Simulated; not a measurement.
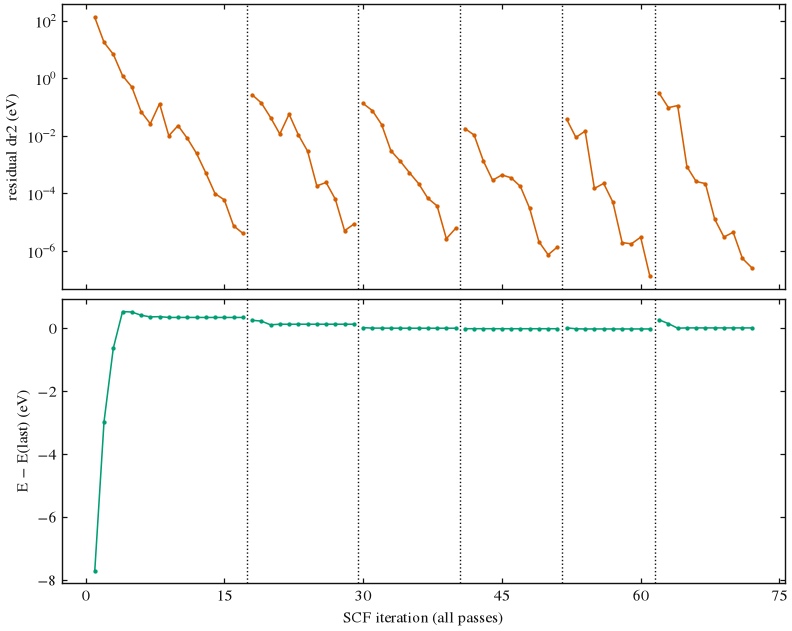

Figure. SCF iterations of a calculation: density residual dr2, Harris–Foulkes energy less its last value. MnW₁₅Se₃₂ (defect cell, 48 atoms in the cell); the program, DFT PBE+D3(BJ), scalar-relativistic, plane waves, PAW; cutoff 420 eV, 2×2×2 k-mesh, Gaussian smearing of 0.01 eV, collinear spins. Each stretch between dotted lines is the SCF of one geometry step of a relaxation. dr2 is the charge part; the magnetisation has a residual of its own.

It did not finish: the time limit cut it off after 72 iterations in all. There are 6 passes, of 17, 12, 11, 11, 10 and 11 iterations. In pass 6, the residual is still falling at the last step (down to 2.6 × 10⁻⁷). The residual starts near 100 and ends near 3 × 10⁻⁷ eV.

The PBE+D3(BJ) relaxation behind this (48 atoms in its input) was stopped at its time limit after 18 min of wall time on 4 threads of Intel Xeon 6975P-C (Granite Rapids), with a peak memory of 5.9 GiB. The host was shared, and the program was a development build.
